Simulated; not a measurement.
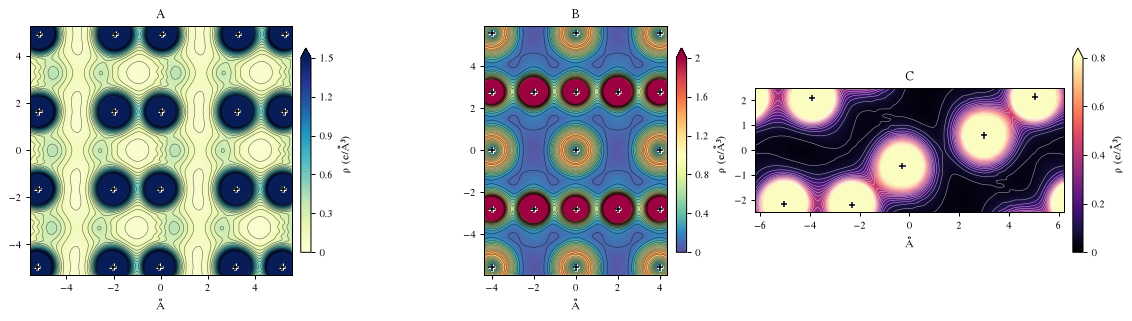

The valence electron density of 3 systems, each on a plane through atoms (crosses mark nuclei in the plane).

Level of theory: DFT, PBE, PAW with the program's default frozen-core files, scalar-relativistic.

System 1: BaTiO3, the (101) plane of the conventional cell. Space group P4/mmm; changed on purpose from its base cell (zz strain of -3 %, PAW files); computed pressure about 7 GPa in this cell; computed without spin polarisation.

```yaml
crystal:
  lattice:
    - [4.00730, 0.00000, 0.00000]
    - [0.00000, 4.00730, 0.00000]
    - [0.00000, 0.00000, 3.88708]
  atoms:
    - { symbol: Ba, position: [0.50000, 0.50000, 0.50000] }
    - { symbol: Ti, position: [0.00000, 0.00000, 0.00000] }
    - { symbol: O, position: [0.50000, 0.00000, 0.00000] }
    - { symbol: O, position: [0.00000, 0.50000, 0.00000] }
    - { symbol: O, position: [0.00000, 0.00000, 0.50000] }
```

System 2: ZnO, the (110) plane of the conventional cell. Space group P1; changed on purpose from its base cell (equal xy, yz and zx shear strains of -3 %, PAW files); not relaxed (largest force 0.5 eV/Å); computed pressure about 5 GPa in this cell.

System 3: InSe, the (010) plane of the conventional cell. Space group C2/m; not relaxed (largest force 0.8 eV/Å); computed pressure about 4 GPa in this cell.

```
In Se
1.0
    11.69655    0.00000    0.00000
     0.00000    4.09625    0.00000
    -1.59407    0.00000    4.30920
In Se
4 4
Direct
  0.38400 0.50000 0.00500
  0.88400 0.00000 0.00500
  0.11600 0.00000 0.99500
  0.61600 0.50000 0.99500
  0.16000 0.50000 0.64200
  0.66000 0.00000 0.64200
  0.34000 0.00000 0.35800
  0.84000 0.50000 0.35800
```

Match each panel to its system.

Panel A is system 2, ZnO: the plane holds Zn and O. Zn–O (1.99 Å): the density is about 0.59 e/Å³ at the midpoint. Panel B is system 1, BaTiO3: the plane holds Ba, Ti and O. Ba–O (2.79 Å): ρ is about 0.21 e/Å³ halfway. Panel C is system 3, InSe: the plane holds In and Se. In–Se (2.57 Å): ρ at the midpoint is about 0.46 e/Å³.

Timing: 3 timed runs behind this (inputs of 4 to 5 atoms) took 6.4 to 67 s of wall time each, on 1 to 2 threads of Arm Neoverse V1. Launch command of the longest: `dft run input.yaml --threads 1 --pin off --max-ram 4096MiB --backend cpu --events-out ev --progress --plain --runs-dir out`. The hosts were shared with other jobs. The program was a development build.
